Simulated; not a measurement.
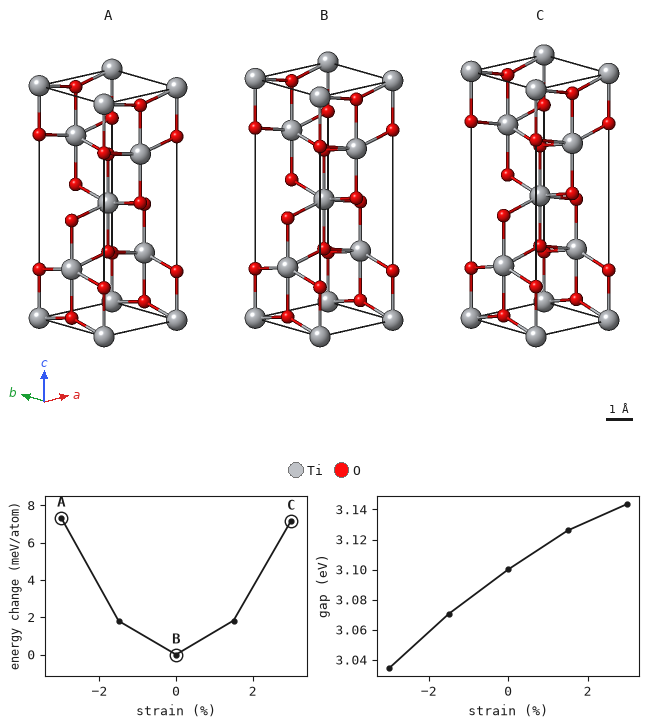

Members of a series of calculations on crystalline TiO$_{2}$ (set up in I4_1/amd), marked on the first curve. The picture is a ball-and-stick view of the cell of the calculation, seen from a free direction.

Theory: DFT r2SCAN+U, scalar-relativistic, plane waves, PAW. Set-up: plane-wave cutoff 500 eV; k-point mesh 6 × 6 × 4; occupations gaussian; smearing width 0.02 eV; U Ti 4.0 eV; no spin polarisation.

### Describe the series.

Strain along c alone, the other axes held, atoms relaxed. A (strain −3.0 %): energy change 7.3 meV/atom, volume 11.26 Å³ per atom, gap 3.03 eV. B (strain 0.0 %): energy change 0.0 meV/atom, volume 11.61 Å³ per atom, gap 3.10 eV. C (strain 3.0 %): energy change 7.2 meV/atom, volume 11.95 Å³ per atom, gap 3.14 eV. The rest compares A with C. The volume changes by +6.2 %, with a = b unchanged at 3.797 Å, c 9.372 → 9.952 Å (+6.2 %). Among the bonded contacts that change: O–Ti 1.967 → 2.019 Å, O–Ti 1.935 → 1.955 Å.

Wall time of the runs with 12 atoms in the input, where recorded: r2SCAN+U single point, 79 s; r2SCAN+U relaxation (4 runs), 4.5 to 5.2 min each. They ran on one thread of Intel Xeon at 2.5 GHz (Skylake/Cascade Lake). This isn't a like-for-like benchmark. The hosts were shared, so the times are rough. The program was a development build.
